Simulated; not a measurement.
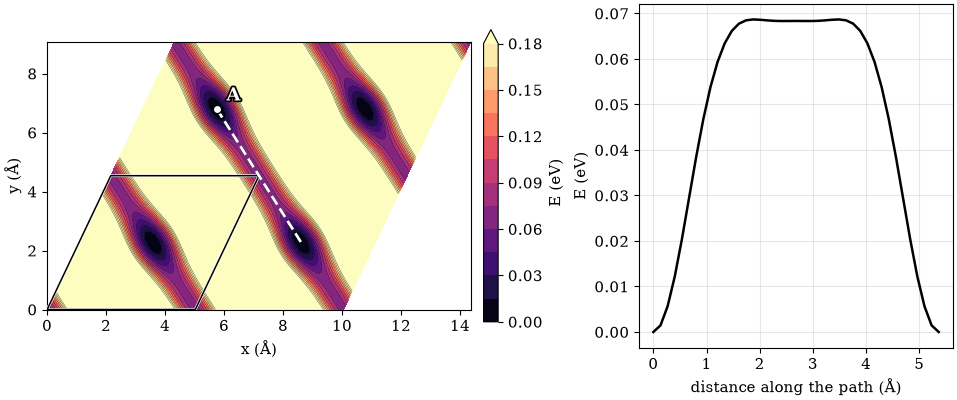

H on a TiAl₃(110) slab cut from the I4/mmm phase, its upper half relaxed before the scan (8 atoms of substrate and one adsorbate in a 1 × 1 cell). 
- H is moved over the surface cell at a fixed height above a rigid substrate; the origin of the map has the adsorbate above Al8; the height is held at 2.50 Å.
- Places are given modulo a cell vector. The map is drawn in real space over the plane of the surface.
- The scan uses a 6 × 6 grid; 13 points were computed and 23 follow by symmetry.
- Energies are in eV, from the lowest grid point.
- The runs have no spin polarisation, so an open-shell adsorbate far from the surface lies too high. With one adsorbate in each 1 × 1 cell, its nearest image is 5.0 Å away, so neighbouring adsorbates interact. At a fixed height the lowest place need not be the adsorption site.
- The calculation used DFT PBE+D3(BJ), scalar-relativistic, plane waves, PAW. Settings: cutoff 420 eV, k-mesh 6×6×1, gaussian smearing 0.1 eV, no spin polarisation.

Drawn: filled contours, a line along the lowest path, the outline of one cell of the 2 × 2 shown, one colour for all values above the top of the scale, the energy along the path at the right, the start A. Between grid points the surface is interpolated.

Q: Describe the path and its barrier.

A: The easiest path leads from the well at the top site over a surface Ti atom, (3/6, 3/6) of the cell vectors to its copy one period on. Its highest point lies about 0.069 eV above the bottom of the first well on the interpolated surface, at (5/6, 1/6) of the cell vectors [nearest 1 Al at 2.66 Å]. This is the barrier on the constrained surface; relaxing the other coordinates would change it.

PAW datasets: the set soft_1.

Run time: the run behind this (9 atoms in its input) took 6.6 min (wall time) on one thread of Arm Neoverse V1. The command was `dft run input.yaml --threads 1 --pin off --max-ram 3072MiB --backend cpu --events-out ev --progress --plain --runs-dir out`. The host was shared, and the program was a development build.
